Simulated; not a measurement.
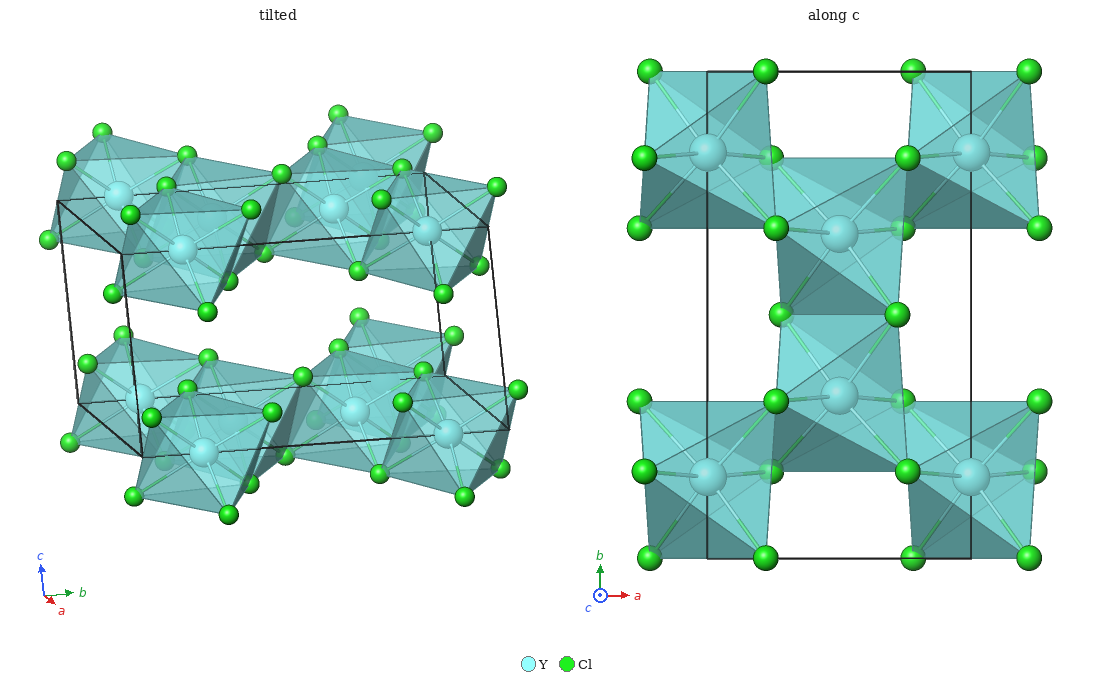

The figure gives a polyhedral picture of the atoms, viewed slightly off an axis and along the c axis. The outline marks the conventional unit cell. A few atoms beyond the faces are included.

YCl3, space group C2/m (No. 12), a = 6.85 Å, b = 11.83 Å, c = 6.33 Å, α = 90.00°, β = 110.98°, γ = 90.00°.

All computed values are from DFT, PBE0, plane waves, PAW. Settings: a cutoff energy of 420 eV, k-points about 0.28 Å⁻¹ apart, no spin polarisation.

How large a gap does the method give, if there is one?

An insulator at this level, with a gap of 6.67 eV, indirect; the smallest direct gap is 6.79 eV.

What is the pressure at this volume?

The computed pressure is 0.7 GPa (compressed: it would expand).

The structure comes from a structure as deposited in the Crystallography Open Database. Earlier steps of the study may have refined or changed the cell and positions. The program was used for an electronic-structure calculation on it.

Time and hardware: the PBE0 single point behind this (8 atoms in its input) needed 79 s on one NVIDIA H100 GPU, with 2 threads of AMD EPYC 7R13 (Zen 3). The host was shared with other jobs. The program was a development build.
